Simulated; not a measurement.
Input file:

```
crystal:
  lattice:
    - [6.33, 0.0, 0.0]
    - [0.0, 3.469, 0.0]
    - [-0.9467947088, 0.0, 13.8276237937]
  atoms:
    - { symbol: Te, position: [0.5568, 0.75, 0.3516] }
    - { symbol: Te, position: [0.4432, 0.25, 0.6484] }
    - { symbol: Te, position: [0.5888, 0.25, 0.1045] }
    - { symbol: Te, position: [0.4112, 0.75, 0.8955] }
    - { symbol: Te, position: [0.097, 0.75, 0.1486] }
    - { symbol: Te, position: [0.903, 0.25, 0.8514] }
    - { symbol: Te, position: [0.0563, 0.25, 0.3955] }
    - { symbol: Te, position: [0.9437, 0.75, 0.6045] }
    - { symbol: Mo, position: [0.3181, 0.75, 0.5066] }
    - { symbol: Mo, position: [0.6819, 0.25, 0.4934] }
    - { symbol: Mo, position: [0.1833, 0.25, 0.0074] }
    - { symbol: Mo, position: [0.8167, 0.75, 0.9926] }
basis:
  ecutwfc: 500
  fft_grid_basis: typed
kpoints:
  mp_grid: { grid: [4, 8, 2] }
hamiltonian:
  xc: pbe
scf:
  occupations: { method: gaussian, width: 0.05 }
output:
  forces: true
  stress: true
  eigenvalues: true
  bader: true
  write_density: true
  volumetric_format: npy
  elf: true
```

Command:

```sh
dft run input.yaml --threads 2 --pin off --max-ram 4096MiB --backend cpu --events-out ev --progress --plain --runs-dir out
```

The picture shows the conventional cell (a = 6.33 Å, b = 3.47 Å, c = 13.86 Å, α = 90.00°, β = 93.92°, γ = 90.00°).

Space group P2_1/m; the calculation finds a residual pressure of about 3 GPa at this fixed cell.

All numbers below come from DFT PBE, scalar-relativistic, plane waves, PAW.

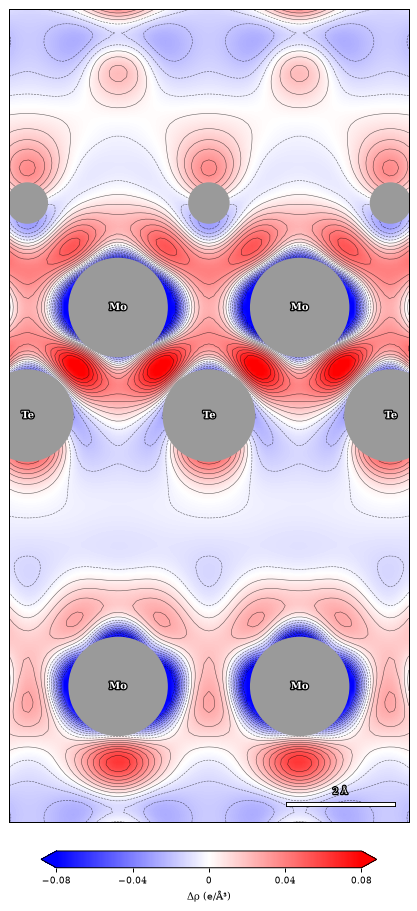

Te$_{2}$Mo. Density of the crystal less the sum of free-atom densities: a map on the (101̄) plane of the conventional cell, with grey discs over the atomic cores. Cores are masked to 0.9 Å (Te) and 1.0 Å (Mo).

Core electrons are frozen (PAW), so the fields are smoothed inside the atomic spheres.

Q: Read the map: where is density gained and where lost?

A: Mo–Te (2.70 Å): Δρ is +0.08 e/Å³ at the midpoint, where it peaks: a build-up of bond charge.
- Mo–Mo (2.89 Å): Δρ is +0.1 e/Å³ at the midpoint, where it peaks: a build-up of bond charge (this contact isn't in the plane drawn).
- Over the whole cell, outside the masked cores, the largest gain, 0.1 e/Å³, lies 1.3 Å from a tellurium nucleus and 1.5 Å from a molybdenum one, and the largest loss lies at the edge of the masked core of Mo.
- The rearranged charge, half the integral of |Δρ|, is about 0.26 e an atom.
- Bader charges: Te −0.28 and Mo +0.55 e.

Cost of the run: 53 s on 2 threads of Intel(R) Xeon(R) 6975P-C (Granite Rapids) (shared host), peak memory 1.4 GiB.
